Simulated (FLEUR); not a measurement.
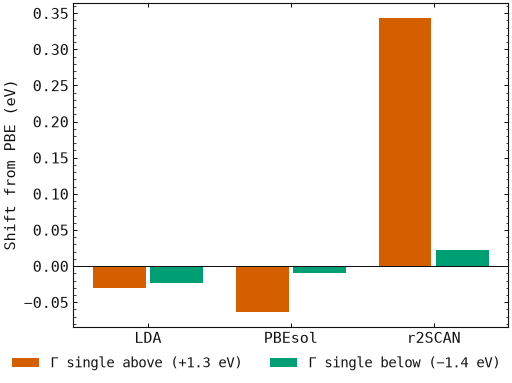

Levels near the Fermi level of CuO, space group P4/mmm, 6 atoms in the cell (a = 4.161 Å, c = 3.888 Å (tetragonal axes)), a metal, by four methods on one cell, as shifts from PBE. Each level is counted from the Fermi level of its run and named by k point, degeneracy (spin aside) and side; the legend gives its PBE energy.

Which method departs most from PBE, and how?

r2SCAN: it moves Γ single above by +0.34 eV and Γ single below by +0.02 eV. At these levels the other methods stay within 0.06 eV of PBE.

| method | Γ single above (eV) | Γ single below (eV) |
| --- | --- | --- |
| LDA | 1.25 | −1.40 |
| PBE | 1.28 | −1.37 |
| PBEsol | 1.22 | −1.38 |
| r2SCAN | 1.62 | −1.35 |

Settings. LDA: all-electron, 7×7×7 k mesh, Fermi-Dirac smearing of 0.05 eV (FLEUR). PBE: all-electron, 7×7×7 k mesh, Fermi-Dirac smearing of 0.05 eV (FLEUR MaX-R8.1 (later development tree)). PBEsol: all-electron, 7×7×7 k mesh, Fermi-Dirac smearing of 0.05 eV (FLEUR MaX-R8.1 (later development tree)). r2SCAN: all-electron, 7×7×7 k mesh, Fermi-Dirac smearing of 0.05 eV (FLEUR MaX-R8.1 (later development tree)). No run carries moments or holds spin-orbit coupling.

An odd number of electrons without spin polarisation forces a metal; a magnetic or distorted state may lie lower. The run has no spin polarisation, though such a crystal can be magnetic. Semilocal functionals often make such compounds metallic where correlation or magnetic order opens a gap, which also shifts bond lengths. The usual form of CuO is monoclinic. r2SCAN: the meta-GGA is that of a development version, with a GGA for the radial functions and cores and without core tails. The Fermi levels are those of this mesh and smearing.

Wall time of the runs with 6 atoms in the input: r2SCAN band structure, 11 min; PBEsol band structure, 15 min; LDA band structure, 15 min; PBE band structure, 16 min. They ran on one thread of Arm Neoverse V1 or Intel Xeon at 2.7 GHz. Launch command: `inpgen -f crystal.txt -profile fastHighL; fleur_MPI; fleur_MPI (bands)`. The times give a sense of scale, and aren't a controlled comparison. The hosts were shared with other jobs, which can slow a run.
